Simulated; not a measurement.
**LaAlO3: density, localisation and related maps**

Input file:

```
crystal:
  lattice:
    - [3.7511578113, 0.0, 0.0]
    - [0.0, 3.7511578113, 0.0]
    - [0.0, 0.0, 3.7511578113]
  atoms:
    - { symbol: La, position: [0.5, 0.5, 0.5] }
    - { symbol: Al, position: [0.0, 0.0, 0.0] }
    - { symbol: O, position: [0.0, 0.5, 0.0] }
    - { symbol: O, position: [0.0, 0.0, 0.5] }
    - { symbol: O, position: [0.5, 0.0, 0.0] }
kpoints:
  mp_grid: { grid: [6, 6, 6] }
scf:
  occupations: { method: fermi_dirac, width: 0.01 }
hamiltonian:
  xc: pbesol
  pseudopotentials: { kind: paw }
output:
  forces: true
  stress: true
  eigenvalues: true
  efg: { contact_densities: true }
  write_density: true
  write_potential: true
  elf: true
  volumetric_format: npy
```

Launched as:

```sh
dft run input.yaml --threads 2 --pin off --max-ram 6144MiB --backend cpu --events-out ev --progress --plain --runs-dir out
```

Below, planes, directions and counts refer to the conventional cell (a = 3.75 Å, b = 3.75 Å, c = 3.75 Å, α = 90.00°, β = 90.00°, γ = 90.00°).

Space group Pm-3m; a structure from a database of computed crystals, not necessarily the ambient phase; computed pressure about 4 GPa in this cell.

Level of theory: DFT, PBEsol, PAW with the program's default frozen-core files, scalar-relativistic.

In a PAW calculation such maps are meaningful between the atoms, not at the nuclei.

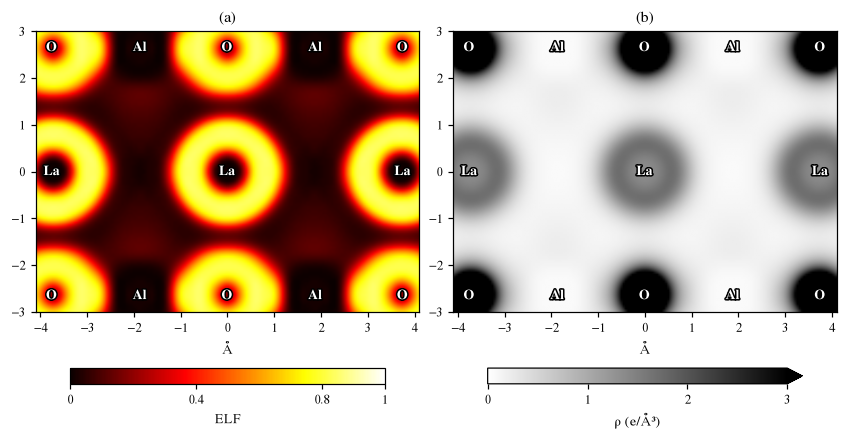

Figure 1. (a) ELF; (b) valence charge density (pseudo) on the (101̄) plane of the conventional cell.

Interpret the plot.

The section cuts through La, Al and O sites.
Al–O (1.88 Å): ρ at the midpoint is about 0.61 e/Å³; the ELF peaks at about 0.85 in the valence shell of O, 0.6 Å from its nucleus, and is about 0.80 at the midpoint.
La–O (2.65 Å): ρ at the midpoint is about 0.28 e/Å³; the ELF is about 0.15 at the midpoint; a largely ionic contact.
Between the atoms the lowest density in this plane is 0.06 e/Å³.
The features right at La lie inside the PAW spheres, where the map follows smoothed inner orbitals and isn't to be read closely.

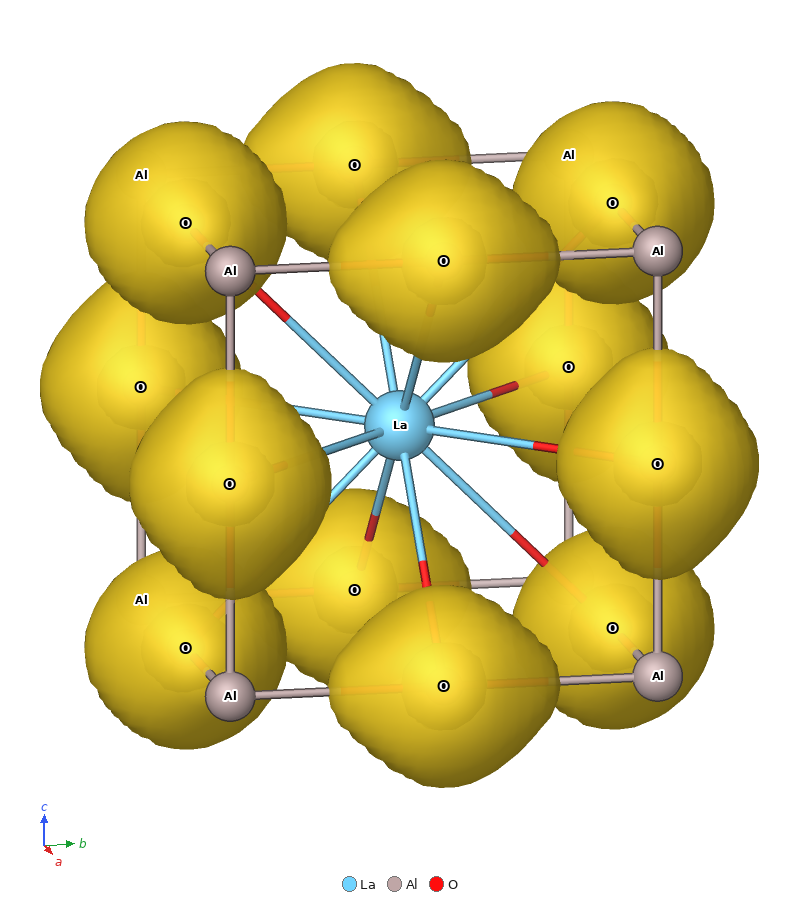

Figure 2. Isosurface of the electron localisation function at 0.7 (yellow), seen slightly off an axis. Only the valence region is drawn (cores and ρ < 0.01 e/Å³ removed). Sticks mark near contacts.

Where are the electrons localised?

At this value the surface marks out three regions on O in which the atom's valence shell and bonds are merged, counted in one cell of 5 atoms. Regions shared between cells count once.

Does the calculation make it a metal, or give it a gap?

It is gapped, with a Kohn–Sham gap of 3.5 eV on the k-point mesh (the band edges may lie off the mesh, which would make the gap smaller).

Time and hardware: the run behind this (5 atoms in its input) took 2.6 s (wall time) on 2 threads of Arm Neoverse V2, with a peak memory of 0.4 GiB. The host was shared, so the time is rough. The program was a development build.
